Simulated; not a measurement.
**Two runs on Li$_{8}$Nb$_{7}$SnO$_{16}$**

System: Li$_{8}$Nb$_{7}$SnO$_{16}$ (defect cell, 32 atoms in the cell, total charge −1).
Method of run 1: DFT PBE, scalar-relativistic, plane waves, PAW, spin-polarised.

The structure derives from an entry of the Crystallography Open Database. Text and figures count atoms from 1; the logs count them from 0 in places.

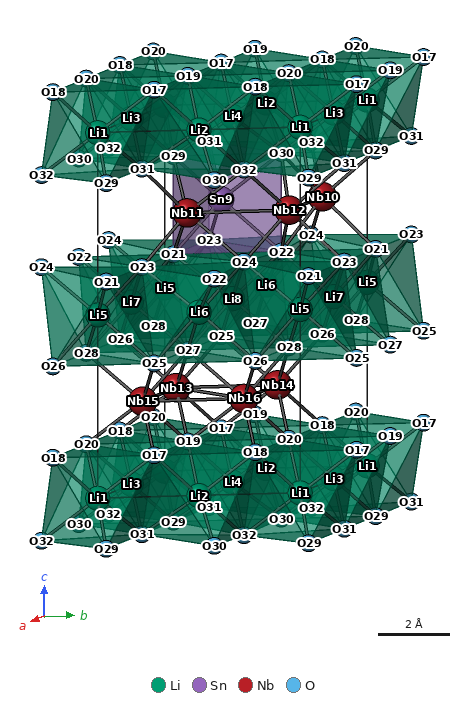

**Figure 1.** The input geometry (polyhedral view of the cell of the calculation, seen slightly off an axis; polyhedra are completed across the faces of the cell; atoms are numbered from 1 in the order of the input). An atom can appear more than once, as a periodic image.

### Input file, run 1
```yaml
crystal:
  lattice:
    - [5.842, 0.0, 0.0]
    - [-2.921, 5.05932, 0.0]
    - [0.0, 0.0, 10.459]
  atoms:
    - { symbol: Li, position: [-0.0003438053, -0.0003810138, -0.0005820433] }
    - { symbol: Li, position: [-0.000290645, 0.4998285622, -0.000620845] }
    - { symbol: Li, position: [0.4996807828, -0.0003148047, 0.0014704616] }
    - { symbol: Li, position: [0.4997397289, 0.4998324114, -0.0005800715] }
    - { symbol: Li, position: [-0.0004492319, -0.0003060322, 0.5010291486] }
    - { symbol: Li, position: [-0.0001854285, 0.4999158023, 0.5010327333] }
    - { symbol: Li, position: [0.4997698263, -0.0002225197, 0.4989799043] }
    - { symbol: Li, position: [0.4999013197, 0.4999732459, 0.5010140237] }
    - { symbol: Sn, position: [0.166514842, 0.3333176302, 0.7502136473], spin: 0.2 }
    - { symbol: Nb, position: [0.1690524089, 0.834421298, 0.7501934126] }
    - { symbol: Nb, position: [0.6651534694, 0.3303741355, 0.7502094551] }
    - { symbol: Nb, position: [0.6650682961, 0.8344078083, 0.7502416612] }
    - { symbol: Nb, position: [0.3330816644, 0.166381103, 0.2502115108] }
    - { symbol: Nb, position: [0.3330916408, 0.6664638434, 0.2502019557] }
    - { symbol: Nb, position: [0.8330131605, 0.1664176557, 0.2501943584] }
    - { symbol: Nb, position: [0.8330854375, 0.66643974, 0.2501987449] }
    - { symbol: O, position: [0.1664191187, 0.3330921997, 0.1245085893] }
    - { symbol: O, position: [0.1650452561, 0.8324153178, 0.1252881134] }
    - { symbol: O, position: [0.6670393356, 0.3344581216, 0.1252797583] }
    - { symbol: O, position: [0.6670843792, 0.8324244116, 0.1253013216] }
    - { symbol: O, position: [0.3441302489, 0.1552628235, 0.6156067372], spin: 0.2 }
    - { symbol: O, position: [0.3444979554, 0.6890272498, 0.6155367557], spin: 0.2 }
    - { symbol: O, position: [0.8106414487, 0.1550470235, 0.6155288363], spin: 0.2 }
    - { symbol: O, position: [0.8330148018, 0.666293542, 0.6242501308] }
    - { symbol: O, position: [0.1663926663, 0.3330979841, 0.3758901716] }
    - { symbol: O, position: [0.1650347515, 0.8323846966, 0.3751181533] }
    - { symbol: O, position: [0.6670824397, 0.3344636038, 0.3751113074] }
    - { symbol: O, position: [0.6671100691, 0.8324535159, 0.3751002574] }
    - { symbol: O, position: [0.3440917139, 0.1551313725, 0.8848235386], spin: 0.2 }
    - { symbol: O, position: [0.3444896764, 0.6891540421, 0.8848973284], spin: 0.2 }
    - { symbol: O, position: [0.8107758998, 0.1550685044, 0.8848804619], spin: 0.2 }
    - { symbol: O, position: [0.8330603659, 0.6662445615, 0.8761732361] }
magnetization:
  spin_polarized: true
total_charge: -1
basis:
  ecutwfc: 420
  fft_grid_basis: typed
kpoints:
  mp_grid: { grid: [3, 3, 1] }
hamiltonian:
  xc: pbe
  pseudopotentials: { kind: paw }
scf:
  occupations: { method: gaussian, width: 0.05 }
output:
  forces: true
  stress: false
  eigenvalues: true
  bader: true
  write_density: true
  volumetric_format: npy
  populations: true
```

Command:
```bash
dft run input.yaml --threads 4 --pin off --max-ram 10240MiB --backend cpu --events-out ev --progress --plain --runs-dir out
```

Hardware: 4 threads of Intel Xeon (Granite Rapids), 32 GiB of memory available, shared host.

### Output, shortened to warnings, some set-up lines, iterations and results (run 1)
```
WARN: the starting moments were not kept: the SCF closed with an absolute magnetisation of 1.3e-6 μB, where they sum to 1.4 μB in size (7 sites). That is at most 0.1 of that sum. Measured as dr2_m measures the in/out step, that magnetisation stands 5.9e-14 eV from none, at or under the dr2_threshold of 1.0e-7 eV: it is no larger than a step whose dr2_m would equal this threshold. The system may …
Basis set: ecut = 420 eV, 6035 PW (Γ), exchange–correlation on 80×80×144 points (8 copies of the dense FFT grid, shifted against one another)
Symmetry: 1 space group operations
k-points: 5 of 9 (time reversal used)
Initial density: superposition of atomic densities (chi_scale 0.1, normalization cell, long waves kept (reshape's long-wave potential 0.17 eV rms))
[...]
SCF iter   1: F=—  HF=-48615.766142 eV  |F-HF|=—  |Δ(HF+E_count)|=         —  Δρ=3.67e-2 (↑3.67e-2 ↓2.92e-2)  dr2=1.36e1  dr2_m=1.79e-1  M=0.000 μB ∫|m|=0.169 μB  β_m=0.30  …
SCF iter   2: F=—  HF=-48614.803479 eV  |F-HF|=—  |Δ(HF+E_count)|=   9.63e-1  Δρ=1.96e-2 (↑1.96e-2 ↓1.90e-2)  dr2=3.61e0  dr2_m=9.35e-2  M=0.000 μB ∫|m|=0.133 μB  β_m=0.42  …
SCF iter   3: F=—  HF=-48621.011059 eV  |F-HF|=—  |Δ(HF+E_count)|=    6.21e0  Δρ=1.27e-2 (↑1.05e-2 ↓1.27e-2)  dr2=1.37e0  dr2_m=2.22e-2  M=0.000 μB ∫|m|=0.075 μB  β_m=0.71  …
SCF iter   4: F=—  HF=-48624.341263 eV  |F-HF|=—  |Δ(HF+E_count)|=    3.33e0  Δρ=4.24e-3 (↑4.11e-3 ↓4.24e-3)  dr2=2.03e-1  dr2_m=7.15e-4  M=0.000 μB ∫|m|=0.020 μB  β_m=0.73  …
SCF iter   5: F=—  HF=-48624.378499 eV  |F-HF|=—  |Δ(HF+E_count)|=   3.72e-2  Δρ=2.02e-3 (↑2.02e-3 ↓2.01e-3)  dr2=5.27e-2  dr2_m=1.08e-5  M=0.000 μB ∫|m|=0.005 μB  β_m=0.69  …
SCF iter   6: F=—  HF=-48624.369282 eV  |F-HF|=—  |Δ(HF+E_count)|=   9.22e-3  Δρ=5.63e-4 (↑5.63e-4 ↓5.60e-4)  dr2=4.52e-3  dr2_m=1.84e-7  M=0.000 μB ∫|m|=0.001 μB  β_m=0.80  …
SCF iter   7: F=—  HF=-48624.372715 eV  |F-HF|=—  |Δ(HF+E_count)|=   3.43e-3  Δρ=1.58e-4 (↑1.57e-4 ↓1.58e-4)  dr2=5.54e-4  dr2_m=1.62e-8  M=0.000 μB ∫|m|=0.000 μB  β_m=0.90  …
SCF iter   8: F=—  HF=-48624.372879 eV  |F-HF|=—  |Δ(HF+E_count)|=   1.64e-4  Δρ=1.01e-4 (↑1.01e-4 ↓1.01e-4)  dr2=2.12e-4  dr2_m=3.37e-9  M=0.000 μB ∫|m|=0.000 μB  β_m=0.75  …
SCF iter   9: F=—  HF=-48624.372846 eV  |F-HF|=—  |Δ(HF+E_count)|=   3.27e-5  Δρ=2.57e-5 (↑2.57e-5 ↓2.57e-5)  dr2=1.48e-5  dr2_m=8.80e-9  M=0.000 μB ∫|m|=0.000 μB  β_m=0.77  …
SCF iter  10: F=—  HF=-48624.372767 eV  |F-HF|=—  |Δ(HF+E_count)|=   7.90e-5  Δρ=1.05e-5 (↑1.05e-5 ↓1.03e-5)  dr2=2.65e-6  dr2_m=3.39e-10  M=0.000 μB ∫|m|=0.000 μB  β_m=0.80  …
SCF iter  11: F=—  HF=-48624.372767 eV  |F-HF|=—  |Δ(HF+E_count)|=   4.12e-8  Δρ=7.72e-6 (↑7.68e-6 ↓7.72e-6)  dr2=1.55e-6  dr2_m=4.44e-11  M=0.000 μB ∫|m|=0.000 μB  β_m=0.72  …
SCF iter  12: F=—  HF=-48624.372767 eV  |F-HF|=—  |Δ(HF+E_count)|=   1.22e-7  Δρ=2.35e-6 (↑2.32e-6 ↓2.35e-6)  dr2=1.37e-7  dr2_m=9.53e-12  M=0.000 μB ∫|m|=0.000 μB  β_m=0.72  …
SCF iter  13: F=-48624.372767 eV  HF=-48624.372767 eV  |F-HF|=1.27e-8  |Δ(HF+E_count)|=   8.99e-9  Δρ=1.17e-6 (↑1.17e-6 ↓1.16e-6)  dr2=2.26e-8  dr2_m=1.89e-12  M=0.000 μB …
SCF 1 converged in 13 iterations: F = -48624.372767 eV  dr2 = 2.26e-8
WARN: the starting moments were not kept: the SCF closed with an absolute magnetisation of 1.3e-6 μB, where they sum to 1.4 μB in size (7 sites). That is at most 0.1 of that sum. Measured as dr2_m measures the in/out step, that magnetisation stands 5.9e-14 eV from none, at or under the …
SCF converged after 13 iterations
Magnetization: 0.0000 μB (113.0000 up, 113.0000 down)
Absolute magnetization: 0.0000 μB (∫|ρ↑−ρ↓|, with the PAW one-centre terms)
Spin contamination: 0.0000 ħ² per cell (⟨S²⟩ above its minimum at these occupations)
[...]
```

For run 2 the input was changed thus:
```diff
-total_charge: -1
```

Predict how the results change.

The total energies belong to different systems, so their difference says nothing on which is more stable or more accurate. The gap of 1.17 eV on the mesh closes. The net moment of the cell goes from 0.00 to 0.50 μB. The largest force goes from 0.832 to 0.046 eV/Å. A charged cell is computed with a uniform neutralising background, so its energy and pressure depend on the cell and aren't those of a real crystal. The SCF takes 21 iterations against 13.

### Output, shortened to warnings, some set-up lines, iterations and results (run 2)
```
Basis set: ecut = 420 eV, 6035 PW (Γ), exchange–correlation on 80×80×144 points (8 copies of the dense FFT grid, shifted against one another)
Symmetry: 1 space group operations
k-points: 5 of 9 (time reversal used)
Initial density: superposition of atomic densities (chi_scale 0.1, normalization cell, long waves kept (reshape's long-wave potential 0.17 eV rms))
[...]
SCF iter   1: F=—  HF=-48630.354984 eV  |F-HF|=—  |Δ(HF+E_count)|=         —  Δρ=3.63e-2 (↑3.63e-2 ↓2.96e-2)  dr2=1.38e1  dr2_m=1.33e-1  M=0.278 μB ∫|m|=0.329 μB  β_m=0.30  …
SCF iter   2: F=—  HF=-48629.085029 eV  |F-HF|=—  |Δ(HF+E_count)|=    1.27e0  Δρ=2.01e-2 (↑2.01e-2 ↓1.91e-2)  dr2=4.12e0  dr2_m=6.10e-2  M=0.319 μB ∫|m|=0.360 μB  β_m=0.44  …
SCF iter   3: F=—  HF=-48634.481287 eV  |F-HF|=—  |Δ(HF+E_count)|=    5.40e0  Δρ=1.27e-2 (↑1.17e-2 ↓1.27e-2)  dr2=2.10e0  dr2_m=9.24e-3  M=0.606 μB ∫|m|=0.622 μB  β_m=0.72  …
SCF iter   4: F=—  HF=-48637.378407 eV  |F-HF|=—  |Δ(HF+E_count)|=    2.90e0  Δρ=5.25e-3 (↑4.98e-3 ↓5.25e-3)  dr2=3.26e-1  dr2_m=3.38e-3  M=0.733 μB ∫|m|=0.758 μB  β_m=0.73  …
SCF iter   5: F=—  HF=-48637.428563 eV  |F-HF|=—  |Δ(HF+E_count)|=   5.02e-2  Δρ=2.72e-3 (↑2.72e-3 ↓2.19e-3)  dr2=9.33e-2  dr2_m=1.37e-3  M=0.744 μB ∫|m|=0.771 μB  β_m=0.78  …
[... 12 lines ...]
SCF iter  18: F=—  HF=-48637.437400 eV  |F-HF|=—  |Δ(HF+E_count)|=   7.84e-9  Δρ=2.53e-6 (↑2.53e-6 ↓2.49e-6)  dr2=4.03e-8  dr2_m=1.17e-8  M=0.494 μB ∫|m|=0.510 μB  β_m=0.91  …
SCF iter  19: F=—  HF=-48637.437400 eV  |F-HF|=—  |Δ(HF+E_count)|=   3.82e-8  Δρ=1.07e-6 (↑1.07e-6 ↓9.14e-7)  dr2=9.20e-9  dr2_m=1.49e-9  M=0.495 μB ∫|m|=0.511 μB  β_m=0.96  …
SCF iter  20: F=—  HF=-48637.437400 eV  |F-HF|=—  |Δ(HF+E_count)|=   6.44e-9  Δρ=7.95e-7 (↑5.95e-7 ↓7.95e-7)  dr2=5.44e-9  dr2_m=3.66e-10  M=0.495 μB ∫|m|=0.512 μB  β_m=0.89  …
SCF iter  21: F=-48637.437400 eV  HF=-48637.437400 eV  |F-HF|=5.89e-10  |Δ(HF+E_count)|=  4.66e-10  Δρ=2.23e-7 (↑1.99e-7 ↓2.23e-7)  dr2=8.86e-10  dr2_m=1.36e-11  M=0.495 μB …
SCF 1 converged in 21 iterations: F = -48637.437400 eV  dr2 = 8.86e-10
SCF converged after 21 iterations
Magnetization: 0.4954 μB (112.7477 up, 112.2523 down)
Absolute magnetization: 0.5102 μB (∫|ρ↑−ρ↓|, with the PAW one-centre terms)
Spin contamination: 0.0009 ħ² per cell (⟨S²⟩ above its minimum at these occupations)
Per-site moments (μB) at R_I (Å): [(-0.00010901865400154092, 0.873043270095968), (-0.0001086020183183904, 0.8736698833999235), (0.001963187784919933, 0.8203279705044255), (-0.00010911918392147465, 0.8734583912772386), (-0.00010898978564058413, 0.8728420944581335), (-0.00010865809854395322, …
Free energy (F): -48637.437400 eV
Harris-Foulkes:  -48637.437400 eV  (|F-HF|=5.89e-10)
Internal energy: -48637.422405 eV  (E = F + TS)
E sigma→0 (E₀):  -48637.429902 eV
Entropy (-TS):   -0.014995 eV (-0.469 meV/atom)
Fermi energy:    12.772676 eV
--- Per-component energies (eV) ---
  E_band       = -1271.232579
  E_kinetic    = 5964.187033
  E_local      = -12767.135925  (includes V_loc(G=0)·N_el)
  E_nonlocal   = 1295.638582
  E_hartree    = 4623.481843
  E_xc         = -2896.996638
  E_vxc        = -3230.455575  (∫ρ·V_xc dr)
  E_paw        = -28347.138508  (= ΣΔE_a)
  E_vpaw       = -1780.471087  (= ΣTr[D̂ρ^β])
  E_aug_tail   = 0.039369  (compensation charges beyond the density's cutoff)
  E_ewald      = -16509.498162
  E_smearing   = -0.014995  (= −TS)
  E_closure    = -0.000000  (closes the sum)
  Σ components = -48637.437400   (vs F -48637.437400, Δ=0.00e0)
--- Forces (eV/Å), atoms counted from 1 ---
  atom   1  Li     0.00008436    -0.00123371    -0.00654668
[...]
```

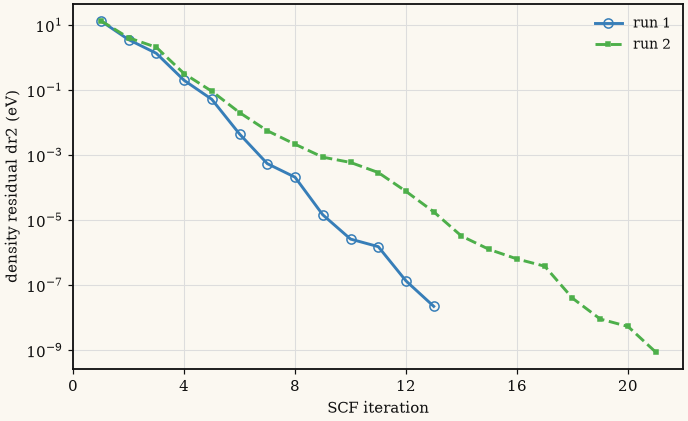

**Figure 2.** Convergence of the two runs: density residual dr2 against the SCF iteration. Run 1 takes 13 iterations in all, and run 2 takes 21.

### The two runs side by side

| quantity | run 1 | run 2 |
| --- | --- | --- |
| outcome | converged | converged |
| free energy per atom (eV) | −1519.5116 | −1519.9199 |
| energy per atom, smearing taken to zero (eV) | −1519.5116 | −1519.9197 |
| gap on the mesh (eV) | 1.17 | 0.00 |
| net moment of the cell (μB) | 0.00 | 0.50 |
| absolute moment of the cell (μB) | 0.00 | 0.51 |
| largest force (eV/Å) | 0.832 | 0.046 |
| SCF iterations | 13 | 21 |
| irreducible k-points | 5 | 5 |
| plane waves at Γ | 6035 | 6035 |
| wall time (shared host) | 58 s | 62 s |

For run 1: Warnings: starting moments were lost or changed. The cell is charged and computed with a neutralising background, so its energy and pressure depend on the cell and aren't those of a real crystal. For run 2: The k-point mesh may be coarse for a cell of this size, so the results may not be converged.
